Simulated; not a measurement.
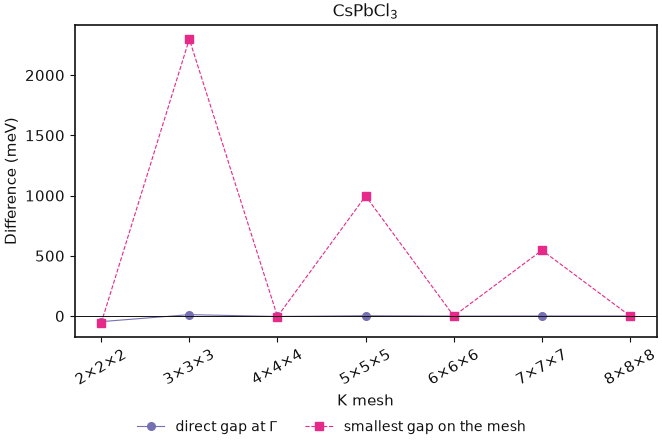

Gaps of CsPbCl3, space group P1 (No. 1), 5 atoms in the cell, atoms moved at random, drawn with an rms of 0.05 Å (a = 5.61 Å, b = 5.61 Å, c = 5.61 Å, α = 90.00°, β = 90.00°, γ = 90.00°) as the k mesh is raised, all else fixed. The plot shows differences from the last run, and for the smallest gap from the finest mesh that holds both band edges. Method: PBE, built-in PAW, no spin polarisation, no spin-orbit coupling, 420 eV cutoff, Methfessel-Paxton smearing of 0.05 eV.

Question: Which k mesh is enough for 10 meV?

Answer: The direct gap at Γ starts −47 meV from the last run and stays within 10 meV of it from 4×4×4 on. The smallest gap needs the band edges (R) on the mesh. The meshes that have them give 1.875 eV (2×2×2), 1.930 eV (4×4×4), 1.934 eV (6×6×6) and 1.934 eV (8×8×8), the last being the best value; the others give 4.233 eV (3×3×3), 2.931 eV (5×5×5) and 2.480 eV (7×7×7).

```
k mesh  direct gap at Γ (eV)  smallest gap on the mesh (eV)
 2×2×2                 5.835                          1.875
 3×3×3                 5.893                          4.233
 4×4×4                 5.878                          1.930
 5×5×5                 5.884                          2.931
 6×6×6                 5.881                          1.934
 7×7×7                 5.882                          2.480
 8×8×8                 5.882                          1.934
```

Spin-orbit coupling is left out, which matters for Pb.

Run times: 7 timed runs behind this took 3.1 to 96 s of wall time each (median 24 s), on 2 threads of Intel Xeon at 2.5 GHz (Skylake/Cascade Lake). Launch command: `dft run input.yaml --threads 2 --pin off --max-ram 5632MiB --backend cpu --events-out ev --progress --plain --runs-dir out`. The hosts were shared with other jobs. The program was a development build.
